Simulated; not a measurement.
## Geometry relaxation, with input and output: B (part 2 of 3)

Continued. System: B (Pnnm, 28 atoms in the cell). Method: DFT PBEsol, scalar-relativistic, plane waves, PAW, no spin polarisation; cutoff 420 eV, 6×6×4 k-mesh, Gaussian smearing of 0.02 eV. The structure derives from a Materials Project entry.

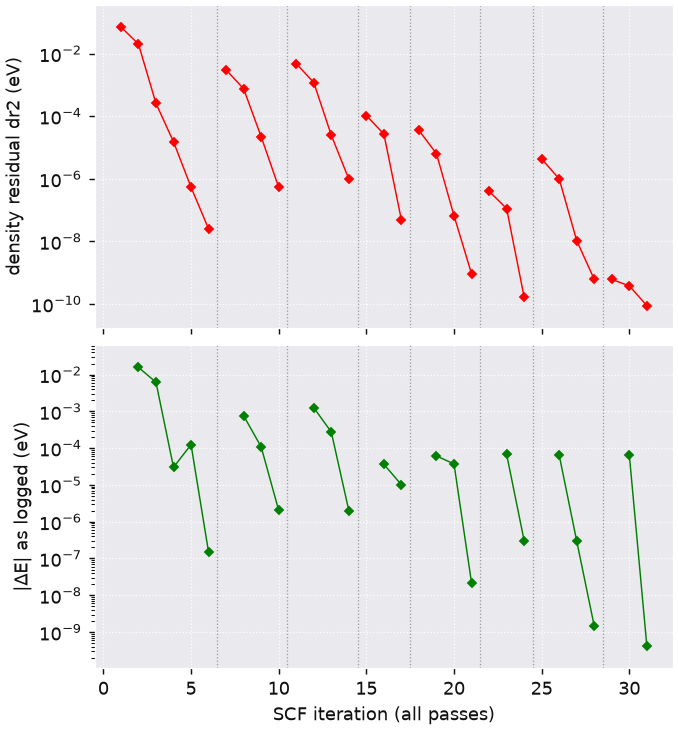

Convergence of the self-consistent field: density residual dr2 and size of the energy change against the SCF iteration. The dotted lines part the SCF passes of the relaxation: geometry steps, rejected trials and re-solves on a re-selected basis. The 8 passes take 3 to 6 iterations each, 31 in all.

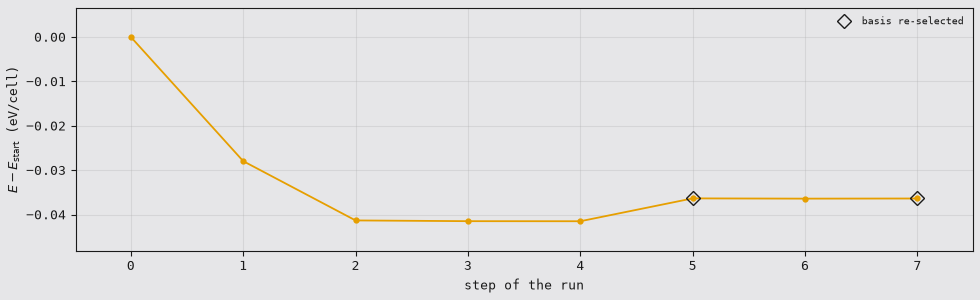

Progress of the relaxation, step by step (the first geometry is step 0 here and step 1 in the log).

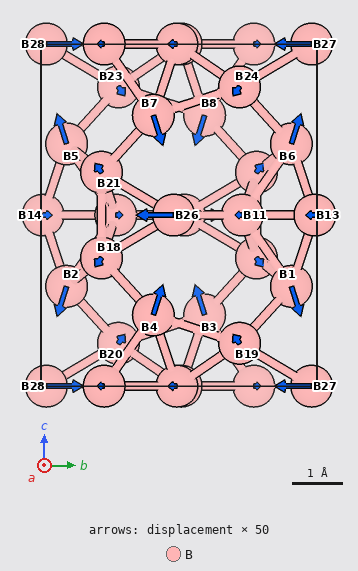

The starting structure with the displacements (without the part carried along by the change of the cell) as blue arrows, magnified 50 times (ball-and-stick view of the cell of the calculation, along the a axis). The largest moves relative to the cell, 0.016 Å, are those of B25, B26, B27 and B28. The drawn cell changes as follows: a 5.032 → 5.023 Å (−0.2 %), b 5.600 → 5.588 Å (−0.2 %), c 6.939 → 6.878 Å (−0.9 %); the volume changes by −1.3 %. Distances before and after: B17–B25 1.903 → 1.888 Å, B1–B19 1.822 → 1.809 Å, B1–B2 1.859 → 1.848 Å, B1–B18 1.840 → 1.832 Å. The space group stays Pnnm (No. 58). The energy falls by 36.4 meV per cell of the calculation in 5 geometry steps. The largest force component goes from 0.23 to 0.001 eV/Å. The pressure goes from −2.18 to 0.00 GPa. The energy change given includes the shifts at the re-selections in mid-walk, which come without any move. A last SCF at the same geometry on a re-selected plane-wave basis shifts the energy by +0.0 meV per cell of the calculation. (Atoms are counted from 1 in the order of the input.)

```
basis re-selected at this cell: Δ(F+E_penalty+E_count) = +3.187e-5 eV, ΔP = -0.000 GPa vs the last step (what re-selecting the basis moved, of the pressure what is left beyond the Pulay correction that the steps carried, after the strain that the cell walked since its last selection, with what the two solves' SCF thresholds leave and, on support functions, any second-order correction that the steps lacked; it is no measure of the basis error at this ecutwfc). This SCF's stress stands 4.74e-3 GPa from its target on what of the cell is left free (relax.cell.stress_tol is 5.00e-2 GPa) and its largest allowed force component is 9.98e-4 eV/Å (relax.f_tol is 5.00e-3 eV/Å): within both
SCF converged after 3 iterations
Free energy (F): -4274.093188 eV
Harris-Foulkes:  -4274.093188 eV  (|F-HF|=5.09e-11)
Internal energy: -4274.093188 eV  (E = F + TS)
E sigma→0 (E₀):  -4274.093188 eV
Fermi energy:    10.214480 eV
--- Per-component energies (eV) ---
  E_band       = 267.864760
  E_kinetic    = 1397.076744
  E_local      = -649.891192  (includes V_loc(G=0)·N_el)
  E_nonlocal   = 319.261145
  E_hartree    = 178.803115
  E_xc         = -906.032977
  E_vxc        = -1080.267347  (∫ρ·V_xc dr)
  E_paw        = -2113.554367  (= ΣΔE_a)
  E_vpaw       = -75.920590  (= ΣTr[D̂ρ^β])
  E_aug_tail   = -0.000087  (compensation charges beyond the density's cutoff)
  E_ewald      = -2500.167475
  E_core_change = 0.411906  (= ΣΔE_core)
  E_smearing   = -0.000000  (= −TS)
  E_closure    = 0.000000  (closes the sum)
  Σ components = -4274.093188   (vs F -4274.093188, Δ=0.00e0)
--- Forces (eV/Å), atoms counted from 1 ---
  atom   1  B     -0.00001754     0.00028205    -0.00038499
  atom   2  B      0.00001754    -0.00028205    -0.00038499
  atom   3  B     -0.00001754    -0.00028205     0.00038499
  atom   4  B      0.00001754     0.00028205     0.00038499
  atom   5  B      0.00001754    -0.00028205     0.00038499
  atom   6  B     -0.00001754     0.00028205     0.00038499
  atom   7  B      0.00001754     0.00028205    -0.00038499
  atom   8  B     -0.00001754    -0.00028205    -0.00038499
  atom   9  B     -0.00046863     0.00017959     0.00000000
  atom  10  B      0.00046863    -0.00017959    -0.00000000
  atom  11  B     -0.00046863    -0.00017959     0.00000000
  atom  12  B      0.00046863     0.00017959    -0.00000000
  atom  13  B     -0.00099768     0.00038493    -0.00000000
  atom  14  B      0.00099768    -0.00038493     0.00000000
  atom  15  B     -0.00099768    -0.00038493     0.00000000
  atom  16  B      0.00099768     0.00038493    -0.00000000
  atom  17  B     -0.00011863     0.00058674     0.00025896
  atom  18  B      0.00011863    -0.00058674     0.00025896
  atom  19  B     -0.00011863    -0.00058674    -0.00025896
  atom  20  B      0.00011863     0.00058674    -0.00025896
  atom  21  B      0.00011863    -0.00058674    -0.00025896
  atom  22  B     -0.00011863     0.00058674    -0.00025896
  atom  23  B      0.00011863     0.00058674     0.00025896
  atom  24  B     -0.00011863    -0.00058674     0.00025896
  atom  25  B      0.00000117    -0.00034619    -0.00000000
  atom  26  B     -0.00000117     0.00034619     0.00000000
  atom  27  B      0.00000117     0.00034619    -0.00000000
  atom  28  B     -0.00000117    -0.00034619     0.00000000
  max |Σ_I F_I| component: 2.28e-18 eV/Å
--- Stress (GPa, compression-positive) ---
        0.003757      -0.000000       0.000000
       -0.000000      -0.004740       0.000000
        0.000000       0.000000       0.003804
  P = ⅓ Tr σ = 0.0009 GPa (0.009 kbar)
--- Band table (eV; the first three rows and the last of 48) ---
  k-point 0: bands = ["-6.5837", "-5.4198", "-3.1733", "-2.7972", "-2.3349", "-2.1745", "-1.3382", "-0.9659", "-0.9304", "-0.8066", "0.2529", "0.9168", "1.3001", "1.6039", "1.6265", "2.1541", "2.2860", "2.8934", "3.3347", "3.3563", "3.6943", "4.0843", "4.1632", "4.3288", "4.4503", "4.4546", "4.8314", "5.3123", "5.4357", "6.0801", "6.3345", "6.4306", "6.5556", "7.0524", "7.3869", "7.6393", "7.8687", "8.0937", "8.4676", "8.9023", "9.1361", "9.4680", "11.8327", "12.3024", "12.6627", "13.3465", "13.3559", "13.4367", "13.6041", "13.8716", "14.0777", "14.4130", "14.6283", "15.7283", "15.8239", "16.0248", "16.3565", "16.3706", "16.4960", "16.8974", "17.1036", "17.3806", "17.6596", "18.2900", "18.2979", "18.3559", "18.4176", "18.4777", "18.5846", "18.8650"]
  k-point 1: bands = ["-6.4631", "-5.6721", "-3.0376", "-2.6934", "-2.3079", "-1.8783", "-1.6514", "-1.5250", "-1.1725", "0.1584", "0.4056", "1.2459", "1.3437", "1.5247", "1.6665", "1.7303", "2.5489", "2.5735", "2.7737", "3.2776", "3.5181", "3.5624", "3.6253", "4.5786", "4.7285", "4.8597", "5.2659", "5.3045", "5.3855", "5.9668", "6.3770", "6.8517", "6.9002", "7.2372", "7.3317", "7.3786", "7.8256", "7.9576", "8.3344", "8.9856", "9.3206", "9.4539", "12.0979", "12.1187", "12.3580", "12.8227", "12.8957", "13.6358", "13.8224", "14.0521", "14.3650", "14.9697", "15.0442", "15.4942", "15.6291", "15.7884", "16.5093", "16.7183", "16.8753", "16.9279", "17.1005", "17.2479", "17.5834", "17.7319", "17.8775", "18.5246", "18.5408", "18.5751", "18.6185", "18.9632"]
  k-point 2: bands = ["-6.1241", "-6.1241", "-2.6041", "-2.6041", "-2.4395", "-2.4395", "-1.5325", "-1.5325", "-0.4861", "-0.4861", "0.8637", "0.8637", "1.9256", "1.9256", "1.9845", "1.9845", "2.2297", "2.2297", "2.3050", "2.3050", "3.5546", "3.5546", "3.9567", "3.9567", "4.5662", "4.5662", "5.6830", "5.6830", "6.0729", "6.0729", "6.2996", "6.2996", "7.1620", "7.1620", "7.6977", "7.6977", "7.7531", "7.7531", "8.8001", "8.8001", "9.2831", "9.2831", "11.3824", "11.3824", "13.3147", "13.3147", "13.4310", "13.4310", "14.1386", "14.1386", "14.3376", "14.3376", "15.1559", "15.1559", "15.7720", "15.7720", "16.0880", "16.0880", "17.0793", "17.0793", "17.6372", "17.6372", "17.9078", "17.9078", "18.3930", "18.3930", "18.5254", "18.5254", "18.7803", "18.7803"]
  k-point 47: bands = ["-5.5375", "-5.5375", "-3.2770", "-3.2770", "-3.0412", "-3.0412", "-2.6608", "-2.6608", "0.2516", "0.2516", "1.3184", "1.3184", "1.7606", "1.7606", "2.0691", "2.0691", "3.1293", "3.1293", "3.2451", "3.2451", "4.0034", "4.0034", "4.2822", "4.2822", "4.8898", "4.8898", "6.0008", "6.0008", "6.2142", "6.2142", "6.3982", "6.3982", "6.5967", "6.5967", "6.6987", "6.6987", "7.7271", "7.7271", "8.4034", "8.4034", "8.9921", "8.9921", "11.1855", "11.1855", "12.5082", "12.5082", "12.7891", "12.7891", "13.0658", "13.0658", "14.2303", "14.2303", "14.5967", "14.5967", "15.7987", "15.7987", "16.3106", "16.3106", "16.5174", "16.5174", "17.0133", "17.0133", "17.2024", "17.2024", "18.3263", "18.3263", "18.8419", "18.8419", "19.4874", "19.4874"]
--- Relaxed structure (6 steps of the walk, 6 accepted, 2 SCFs on fresh bases) ---
  F+E_penalty+E_count = -4274.09318834 eV   max|allowed force component| = 9.977e-4 eV/Å   (the final SCF, on the basis selected at the relaxed cell)
  cell:  # Å, volume = 193.0588 Å³
    - [5.022703628965758, 0.0, 0.0]
    - [0.0, 5.588177343122676, 0.0]
    - [0.0, 0.0, 6.878311365344118]
  atoms:
    - { symbol: B, position: [0.6527449034372567, 0.9078249152316706, 0.2900247153762468] }
    - { symbol: B, position: [0.3472550965627435, 0.09217508476832932, 0.2900247153762468] }
    - { symbol: B, position: [0.15274490343725658, 0.5921750847683293, 0.20997528462375326] }
    - { symbol: B, position: [0.8472550965627436, 0.4078249152316707, 0.20997528462375326] }
    - { symbol: B, position: [0.3472550965627435, 0.09217508476832932, 0.7099752846237535] }
    - { symbol: B, position: [0.6527449034372567, 0.9078249152316706, 0.7099752846237535] }
    - { symbol: B, position: [0.8472550965627436, 0.4078249152316707, 0.7900247153762467] }
    - { symbol: B, position: [0.15274490343725658, 0.5921750847683293, 0.7900247153762467] }
    - { symbol: B, position: [0.14817942249520707, 0.7715468212734553, 4.324806399720913e-21] }
    - { symbol: B, position: [0.8518205775047929, 0.22845317872654441, 4.324806399720913e-21] }
    - { symbol: B, position: [0.6481794224952071, 0.7284531787265445, 0.5] }
    - { symbol: B, position: [0.3518205775047929, 0.2715468212734556, 0.5] }
    - { symbol: B, position: [0.8355105596366912, 0.9915536521736088, 0.5] }
    - { symbol: B, position: [0.1644894403633087, 0.008446347826391025, 0.5] }
    - { symbol: B, position: [0.3355105596366913, 0.5084463478263909, 4.324806399720913e-21] }
    - { symbol: B, position: [0.6644894403633087, 0.491553652173609, 4.324806399720913e-21] }
    - { symbol: B, position: [0.33982474363357035, 0.7812660219860942, 0.3740994318770083] }
    - { symbol: B, position: [0.6601752563664297, 0.21873397801390584, 0.3740994318770083] }
    - { symbol: B, position: [0.8398247436335703, 0.7187339780139057, 0.12590056812299188] }
    - { symbol: B, position: [0.16017525636642962, 0.28126602198609413, 0.12590056812299188] }
    - { symbol: B, position: [0.6601752563664297, 0.21873397801390584, 0.6259005681229918] }
    - { symbol: B, position: [0.33982474363357035, 0.7812660219860942, 0.6259005681229918] }
    - { symbol: B, position: [0.16017525636642962, 0.28126602198609413, 0.8740994318770083] }
    - { symbol: B, position: [0.8398247436335703, 0.7187339780139057, 0.8740994318770083] }
    - { symbol: B, position: [0.1705908163621146, 0.5223346670963868, 0.5] }
    - { symbol: B, position: [0.8294091836378855, 0.47766533290361324, 0.5] }
    - { symbol: B, position: [0.6705908163621147, 0.977665332903613, 4.324806399720913e-21] }
    - { symbol: B, position: [0.3294091836378854, 0.02233466709638686, 4.324806399720913e-21] }
```

**Trajectory as extended XYZ (Å, eV, eV/Å), 8 frames, from step=1 to step=8**
```
28
Lattice="5.0316 0.0000 0.0000 0.0000 5.5997 0.0000 0.0000 0.0000 6.9388" Properties=species:S:1:pos:R:3:forces:R:3 step=1 energy=-4274.05680 pressure_GPa=-2.18
B     3.2863    5.0794    2.0253   -0.0103   0.0527  -0.1150
B     1.7453    0.5202    2.0253    0.0103  -0.0527  -0.1150
B     0.7705    3.3200    1.4441   -0.0103  -0.0527   0.1150
B     4.2612    2.2796    1.4441    0.0103   0.0527   0.1150
B     1.7453    0.5202    4.9136    0.0103  -0.0527   0.1150
B     3.2863    5.0794    4.9136   -0.0103   0.0527   0.1150
B     4.2612    2.2796    5.4947    0.0103   0.0527  -0.1150
B     0.7705    3.3200    5.4947   -0.0103  -0.0527  -0.1150
B     0.7446    4.3171    0.0000   -0.0471  -0.0356   0.0000
B     4.2870    1.2825    0.0000    0.0471   0.0356   0.0000
B     3.2605    4.0824    3.4694   -0.0471   0.0356   0.0000
B     1.7712    1.5173    3.4694    0.0471  -0.0356   0.0000
B     4.2055    5.5565    3.4694   -0.0743  -0.0269   0.0000
B     0.8262    0.0432    3.4694    0.0743   0.0269   0.0000
B     1.6896    2.8430    0.0000   -0.0743   0.0269   0.0000
B     3.3420    2.7566    0.0000    0.0743  -0.0269   0.0000
B     1.7074    4.3719    2.5998   -0.0033  -0.0175  -0.0491
B     3.3243    1.2277    2.5998    0.0033   0.0175  -0.0491
B     4.2232    4.0275    0.8696   -0.0033   0.0175   0.0491
B     0.8085    1.5721    0.8696    0.0033  -0.0175   0.0491
B     3.3243    1.2277    4.3390    0.0033   0.0175   0.0491
B     1.7074    4.3719    4.3390   -0.0033  -0.0175   0.0491
B     0.8085    1.5721    6.0692    0.0033  -0.0175  -0.0491
B     4.2232    4.0275    6.0692   -0.0033   0.0175  -0.0491
B     0.8550    2.9092    3.4694    0.0218   0.2318   0.0000
B     4.1766    2.6905    3.4694   -0.0218  -0.2318   0.0000
B     3.3709    5.4903    0.0000    0.0218  -0.2318   0.0000
B     1.6608    0.1093    0.0000   -0.0218   0.2318   0.0000
28
Lattice="5.0289 0.0000 0.0000 0.0000 5.5941 0.0000 0.0000 0.0000 6.9060" Properties=species:S:1:pos:R:3:forces:R:3 step=2 energy=-4274.08477 pressure_GPa=-1.06
B     3.2839    5.0753    2.0106   -0.0164   0.0505  -0.0823
B     1.7449    0.5188    2.0106    0.0164  -0.0505  -0.0823
B     0.7695    3.3159    1.4424   -0.0164  -0.0505   0.0823
B     4.2594    2.2782    1.4424    0.0164   0.0505   0.0823
B     1.7449    0.5188    4.8954    0.0164  -0.0505   0.0823
B     3.2839    5.0753    4.8954   -0.0164   0.0505   0.0823
B     4.2594    2.2782    5.4637    0.0164   0.0505  -0.0823
B     0.7695    3.3159    5.4637   -0.0164  -0.0505  -0.0823
B     0.7444    4.3152    0.0000   -0.0285  -0.0363   0.0000
B     4.2845    1.2789    0.0000    0.0285   0.0363   0.0000
B     3.2588    4.0760    3.4530   -0.0285   0.0363   0.0000
B     1.7700    1.5182    3.4530    0.0285  -0.0363   0.0000
B     4.2026    5.5497    3.4530   -0.0520  -0.0240   0.0000
B     0.8263    0.0444    3.4530    0.0520   0.0240   0.0000
B     1.6881    2.8415    0.0000   -0.0520   0.0240   0.0000
B     3.3407    2.7526    0.0000    0.0520  -0.0240   0.0000
B     1.7078    4.3687    2.5842   -0.0060  -0.0082   0.0114
B     3.3210    1.2254    2.5842    0.0060   0.0082   0.0114
B     4.2223    4.0225    0.8688   -0.0060   0.0082  -0.0114
B     0.8066    1.5716    0.8688    0.0060  -0.0082  -0.0114
B     3.3210    1.2254    4.3218    0.0060   0.0082  -0.0114
B     1.7078    4.3687    4.3218   -0.0060  -0.0082  -0.0114
B     0.8066    1.5716    6.0372    0.0060  -0.0082   0.0114
B     4.2223    4.0225    6.0372   -0.0060   0.0082   0.0114
B     0.8546    2.9126    3.4530    0.0518   0.1550   0.0000
B     4.1743    2.6816    3.4530   -0.0518  -0.1550   0.0000
B     3.3690    5.4786    0.0000    0.0518  -0.1550   0.0000
B     1.6598    0.1155    0.0000   -0.0518   0.1550   0.0000
```

A run of the PBEsol cell relaxation behind this (28 atoms in its input) needed 68 s of wall time on 8 threads of Arm Neoverse V1, with a peak memory of 1.2 GiB. The command was `dft run input.yaml --threads 8 --pin off --max-ram 22528MiB --backend cpu --events-out ev --progress --plain --runs-dir out`. The host was shared, so the time is rough. The program was a development build.
